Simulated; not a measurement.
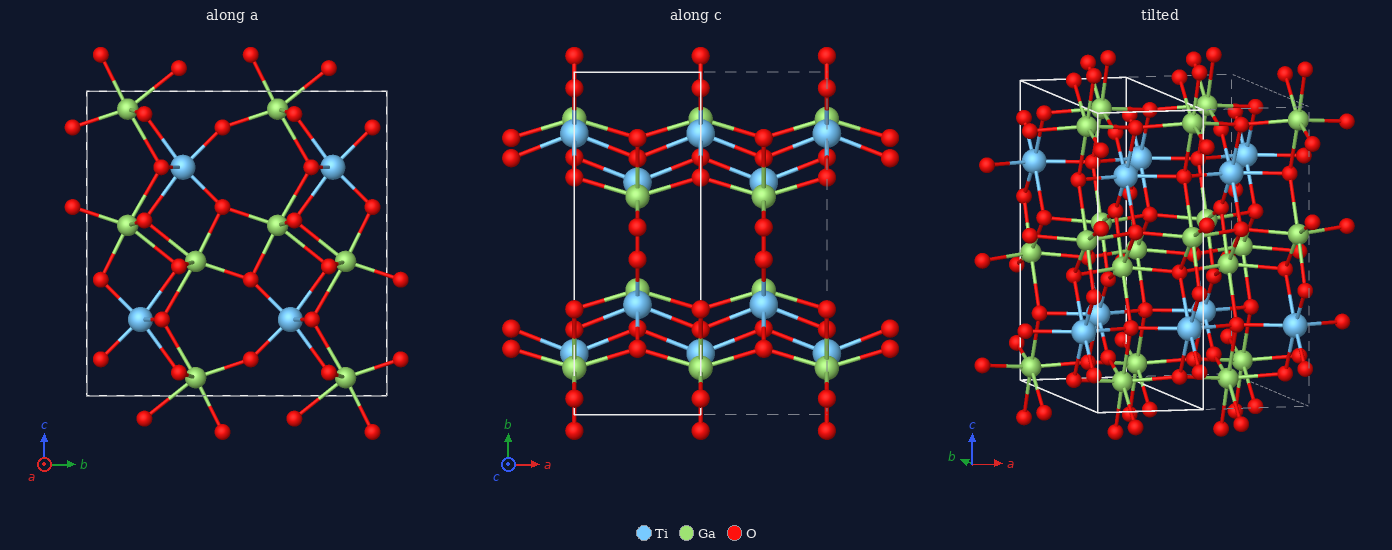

The image is a ball-and-stick drawing of a crystal, viewed along the a axis, along the c axis and slightly off an axis. The picture spans 2×1×1 cells, one conventional unit cell being drawn with solid lines. A few atoms beyond the faces are included.

Explain the picture.

- The formula is TiGa₂O₅.
- It belongs to space group Cmcm (No. 63) and has a base-centred orthorhombic lattice.
- Atoms per cell: 32 (4 Ti, 8 Ga, 20 O).
- Each Ti atom is coordinated by six O. Around each Ga lie six O. O takes three kinds of site: 8f with two Ga and one Ti; 8f with three Ga and one Ti; 4c with two Ti and two Ga.
- The bonds build a three-dimensional framework.

Provenance: a structure listed in the Materials Project. Earlier steps of the study may have refined or changed the cell and positions. It went into a calculation with the program.

Cost: the run behind this (16 atoms in its input) took 35 s (wall time) on one thread of Intel Xeon Platinum 8375C (Ice Lake). The host was shared with other jobs. The program was a development build.
